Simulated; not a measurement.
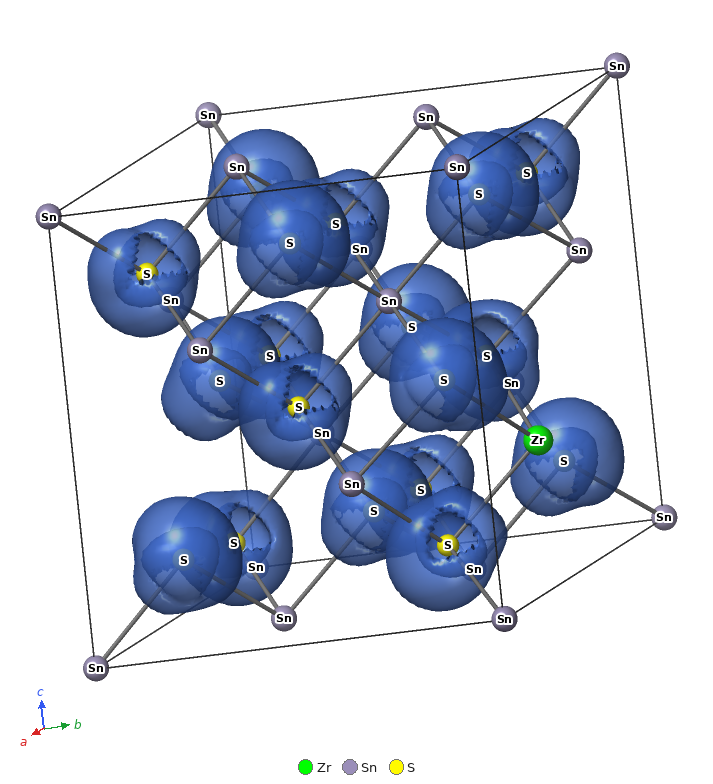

*ZrSn8S18 (cell with a defect). Isosurface of the electron localisation function at 0.8 (blue), seen slightly off an axis. Core shells and regions of very low density are left out. Sticks mark near contacts.*

The calculation used an electronic-structure code, DFT PBE, scalar-relativistic, plane waves, PAW.

In a PAW calculation such maps are meaningful between the atoms, not at the nuclei.

Input

```
crystal:
  lattice:
    - [-5.5546873704, -3.2070002486, -6.8276761257]
    - [0.0, 6.4140004972, -6.8276761257]
    - [5.5546873704, -3.2070002486, -6.8276761257]
  atoms:
    - { symbol: Zr, position: [0.6703999518, -0.0074937653, 0.3339700158] }
    - { symbol: Sn, position: [0.6666666667, 0.3333333333, 0.0] }
    - { symbol: Sn, position: [0.3333333333, 0.0, 0.6666666667] }
    - { symbol: Sn, position: [0.6666666667, 0.6666666667, 0.6666666667] }
    - { symbol: Sn, position: [0.3333333333, 0.3333333333, 0.3333333333] }
    - { symbol: Sn, position: [0.0, 0.0, 0.0] }
    - { symbol: Sn, position: [0.3333333333, 0.6666666667, 0.0] }
    - { symbol: Sn, position: [1.0, 0.3333333333, 0.6666666667] }
    - { symbol: Sn, position: [1.0, 0.6666666667, 0.3333333333] }
    - { symbol: S, position: [0.4844142176, 0.1500268158, 0.1526626287] }
    - { symbol: S, position: [0.4834055591, 0.4834055591, 0.8167388924] }
    - { symbol: S, position: [0.1500722258, 0.1500722258, 0.4834055591] }
    - { symbol: S, position: [0.482343812, 0.826077099, 0.4816535515] }
    - { symbol: S, position: [0.1500722258, 0.4834055591, 0.1500722258] }
    - { symbol: S, position: [0.8167388924, 0.1500722258, 0.8167388924] }
    - { symbol: S, position: [0.1500722258, 0.8167388924, 0.8167388924] }
    - { symbol: S, position: [0.8167388924, 0.4834055591, 0.4834055591] }
    - { symbol: S, position: [0.8207619517, 0.8072717408, 0.1579399441] }
    - { symbol: S, position: [0.1832611076, 0.8499277742, 0.1832611076] }
    - { symbol: S, position: [0.1832611076, 0.1832611076, 0.8499277742] }
    - { symbol: S, position: [0.8529830318, 0.8444019181, 0.5180212464] }
    - { symbol: S, position: [0.1832611076, 0.5165944409, 0.5165944409] }
    - { symbol: S, position: [0.848591413, 0.1825379254, 0.192299027] }
    - { symbol: S, position: [0.5165944409, 0.8499277742, 0.8499277742] }
    - { symbol: S, position: [0.8499277742, 0.5165944409, 0.8499277742] }
    - { symbol: S, position: [0.5127392075, 0.1821610891, 0.5237393886] }
    - { symbol: S, position: [0.5165944409, 0.5165944409, 0.1832611076] }
  host:
    lattice:
      - [3.7031249136, 0.0, 0.0]
      - [-1.8515624568, 3.2070002486, 0.0]
      - [0.0, 0.0, 6.8276761257]
    atoms:
      - { symbol: Sn, position: [0.0, 0.0, 0.0] }
      - { symbol: S, position: [0.3333333333, 0.6666666667, 0.2164499894] }
      - { symbol: S, position: [0.6666666667, 0.3333333333, 0.7835500106] }
basis:
  ecutwfc: 420
  xc_grid: 2
kpoints:
  mp_grid: { grid: [2, 2, 2], shift: [0.5, 0.5, 0.5] }
hamiltonian:
  xc: pbe
scf:
  occupations: { method: gaussian, width: 0.01 }
output:
  forces: true
  stress: false
  eigenvalues: true
  charged_corrections:
    defect_position: [0.66666667, 0.0, 0.33333333]
    epsilon: [[16.679, 0.0, 0.0], [0.0, 16.679, 0.0], [0.0, 0.0, 3.6595]]
  write_density: true
  write_potential: true
  elf: true
  volumetric_format: npy
relax:
  adjacent_minimum: "off"
  f_tol: 0.025
  max_steps: 45
```

Run with:

```sh
dft run input.yaml --threads 4 --pin off --max-ram 10240MiB --backend cpu --events-out ev --progress --plain --runs-dir out
```

The fields are those of the run's last geometry, not of the input's.

> Describe the localisation domains.

The ELF exceeds this value in 18 regions wrapped around S (the valence shell of each), counted in one cell of 27 atoms. Regions shared between cells count once. Profiles from the grid: Zr–S (2.54 Å): the ELF peaks at about 0.90 in the valence shell of S, 0.8 Å from its nucleus, and is about 0.45 at the midpoint. Sn–S (2.57 Å): the ELF peaks at about 0.85 in the valence shell of S, 0.8 Å from its nucleus, and is about 0.55 at the midpoint.

> Metal or insulator at this level of theory?

It is gapped, with a Kohn–Sham gap of 1.3 eV at the computed k-points, an upper bound to the gap of this method.

Timing: the PBE relaxation behind this (27 atoms in its input) took 54 s on 4 threads of Intel Xeon 6975P-C (Granite Rapids), with a peak memory of 2.2 GiB. The machine was shared, so the time is rough. The program was a development build.
